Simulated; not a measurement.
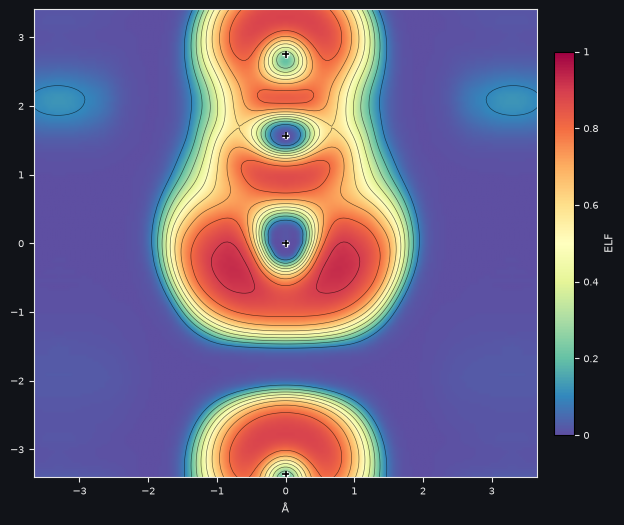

The electron localisation function on a plane through atoms (crosses mark nuclei in the plane).

Level of theory: Kohn-Sham DFT of a periodic cell, PBEsol, built-in PAW.

Candidates:
A. CSO, a = 6.63 Å, b = 6.63 Å, c = 6.11 Å, α = 90.00°, β = 90.00°, γ = 120.00°. Space group R3m; a structure from a database of computed crystals, not necessarily the ambient phase; not relaxed (largest force 1.6 eV/Å).
B. AlPt, a = 3.11 Å, b = 3.11 Å, c = 3.11 Å, α = 90.00°, β = 90.00°, γ = 90.00°. Space group Pm-3m; a structure from a database of computed crystals, not necessarily the ambient phase; computed pressure about −9 GPa in this cell.
C. RbBr, a = 6.94 Å, b = 6.94 Å, c = 6.94 Å, α = 90.00°, β = 90.00°, γ = 90.00°. Space group Fm-3m.

Question: Which system is this?

Answer: Candidate A: CSO on the (100) plane of the conventional cell, which holds S, O and C. C–O (1.18 Å): the ELF peaks at about 0.85 between the atoms (inside overlapping PAW spheres, so only a guide) (a short, multiple covalent bond). C–S (1.57 Å): the ELF peaks at about 0.85 between the atoms, as expected for localised, covalent bonding.

Time and hardware: 3 timed runs behind this (PBEsol single point; inputs of 2 to 3 atoms) needed 0.74 to 2.7 s of wall time each, on 2 threads of AMD EPYC 7R13 (Zen 3) or Intel Xeon 6975P-C (Granite Rapids). The hosts were shared, so the times are rough. The program was a development build.
